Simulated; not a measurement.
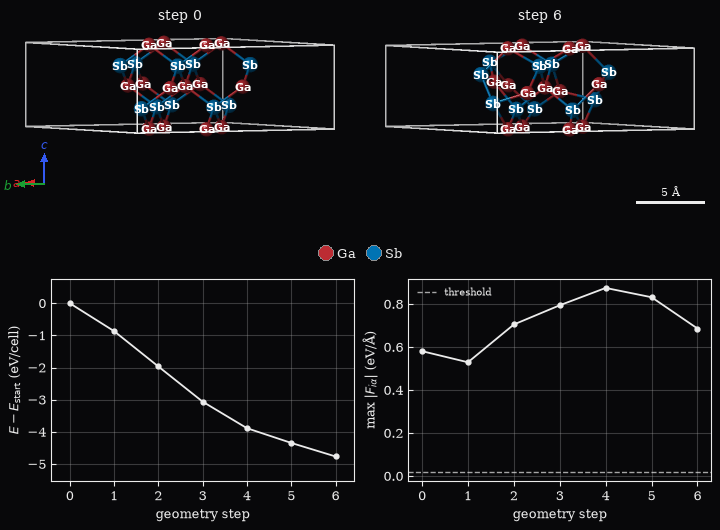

First and last geometry of a relaxation of a wire of composition GaSb, with the history of the run. A ball-and-stick model of the cell of the calculation, with the vacuum cut short, seen from a free direction.

Case: wire along [0 0 1], 20 atoms a period.

The calculation used DFT PBE, scalar-relativistic, plane waves, PAW. Settings: plane-wave cutoff 420 eV; k-point mesh 1 × 1 × 9; occupations gaussian; smearing width 0.05 eV; collinear spin; cell relaxed at fixed a, b, alpha, beta, gamma; force threshold 0.02 eV/Å; at most 45 steps.

**What do the curves and the structures tell?**

The run was cut off at its time limit before the relaxation converged, so the last structure is only a point on the way. Over 6 geometry steps the energy falls by 4.763 eV per cell of the calculation. The largest force component goes from 0.58 to 0.69 eV/Å. The largest moves relative to the structure's centre, 0.90 Å, are those of Sb atoms. Largest moves by element: Sb 0.90 Å, Ga 0.82 Å. Along the periodic axis the drawn cell goes c 6.214 → 5.993 Å (−3.5 %). Among the contacts that change: Sb–Sb 4.394 → 2.807 Å, Ga–Sb 2.691 → 2.788 Å, Ga–Sb 2.691 → 2.762 Å, Ga–Sb 2.691 → 2.637 Å. New near contacts form: Sb–Sb (4.39 → 2.81 Å). Bond angles that change, for instance: Sb–Ga–Sb 109.5° → 155.6°, Ga–Sb–Ga 109.5° → 84.7°, Ga–Sb–Ga 109.5° → 86.0°. The program noted that the starting moments weren't kept.

Time and hardware: the PBE cell relaxation behind this (20 atoms in its input) was stopped at its time limit after 45 min of wall time on 4 threads of Arm Neoverse V2, with a peak memory of 7.5 GiB. Command: `dft run input.yaml --threads 4 --pin off --max-ram 11264MiB --backend cpu --events-out ev --progress --plain --runs-dir out`. The host was shared, and the program was a development build.
